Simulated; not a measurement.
## Electronic structure of ZrO₂ in real space

Input

```
crystal:
  lattice:
    - [4.6745244501, 0.0, 0.0]
    - [0.0, 4.6745244501, 0.0]
    - [0.0, 0.0, 3.1278837858]
  atoms:
    - { symbol: Zr, position: [0.0, 0.0, 0.0] }
    - { symbol: Zr, position: [0.5, 0.5, 0.5] }
    - { symbol: O, position: [0.6962430882, 0.3037569118, 0.0] }
    - { symbol: O, position: [0.1962430882, 0.1962430882, 0.5] }
    - { symbol: O, position: [0.8037569118, 0.8037569118, 0.5] }
    - { symbol: O, position: [0.3037569118, 0.6962430882, 0.0] }
kpoints:
  mp_grid: { grid: [6, 6, 8] }
  band_path:
    path:
      - [0.0, 0.0, 0.0]
      - [0.0, 0.5, 0.0]
      - [0.5, 0.5, 0.0]
      - [0.0, 0.0, 0.5]
      - [0.0, 0.5, 0.5]
      - [0.5, 0.5, 0.5]
      - [-0.002604, 0.0, 0.0]
    npoints: 1
hamiltonian:
  xc: r2scan
scf:
  occupations: { method: fixed }
  n_extra_bands: 5
output:
  forces: true
  stress: true
  eigenvalues: true
  write_density: true
  write_potential: true
  elf: true
  volumetric_format: npy
```

Run with:

```sh
dft run input.yaml --threads 4 --pin off --max-ram 4608MiB --backend cpu --events-out ev --progress --plain --runs-dir out
```

Below, planes, directions and counts refer to the conventional cell (a = 4.67 Å, b = 4.67 Å, c = 3.13 Å, α = 90.00°, β = 90.00°, γ = 90.00°).

Space group P4₂/mnm; a structure from a database of computed crystals, not necessarily the ambient phase; started from the database structure prototype, which need not be the ambient phase; changed on purpose from its base cell (hydrostatic strain -4.0%); computed pressure about 34 GPa in this cell.

Method: DFT, r2SCAN, plane waves, PAW.

In a PAW calculation such maps are meaningful between the atoms, not at the nuclei.

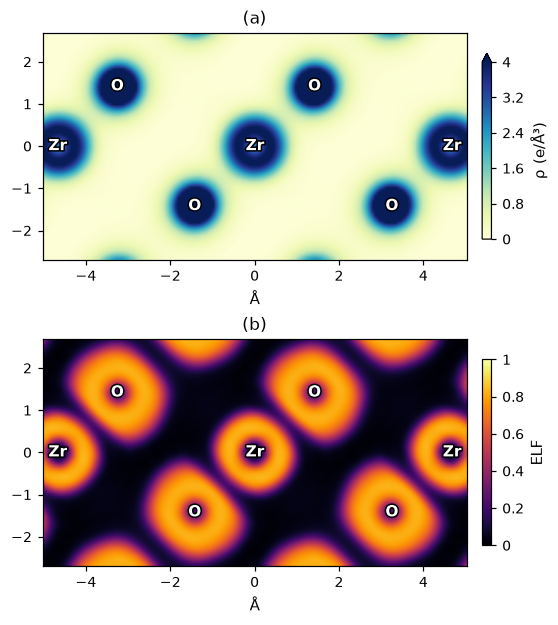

Figure 1. (a) valence charge density (pseudo); (b) ELF on the (001) plane of the conventional cell.

Read the bonding off the picture.

Answer.
- The plane passes through Zr and O nuclei.
- Zr–O (2.01 Å): the density is about 0.82 e/Å³ at the midpoint; the ELF peaks at about 0.80 in the valence shell of O, 0.6 Å from its nucleus, and drops to about 0.20 between the two atoms: no shared electron pair shows on this line.
- Between the atoms the lowest density in this plane is 0.04 e/Å³.
- The features right at Zr lie inside the PAW spheres, where the map follows smoothed inner orbitals and isn't to be read closely.

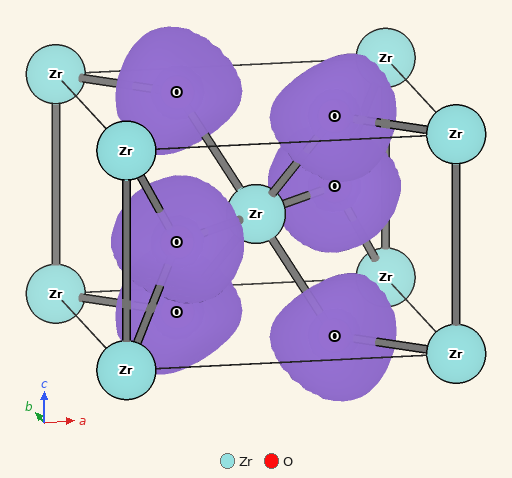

Figure 2. Isosurface of the ELF at 0.7 (purple), seen slightly off an axis. Only the valence region is drawn (cores and ρ < 0.01 e/Å³ removed). Sticks mark near contacts.

What do the ELF domains correspond to?

Answer. The ELF exceeds this value in four regions wrapped around O (the valence shell of each), counted in one cell of 6 atoms. Any copies at cell faces, edges or corners count once. Profiles from the grid: Zr–Zr (3.13 Å): the ELF is about 0.10 at the midpoint; no localised pair shows between them.

Does the calculation make it a metal, or give it a gap?

Answer. It is gapped, with a Kohn–Sham gap of 4.5 eV on the k-point mesh, an upper bound to the gap of this method.

Run time: the r2SCAN single point behind this (6 atoms in its input) needed 4.9 s on 4 threads of Arm Neoverse V2, with a peak memory of 0.54 GiB. The host was shared, and the program was a development build.
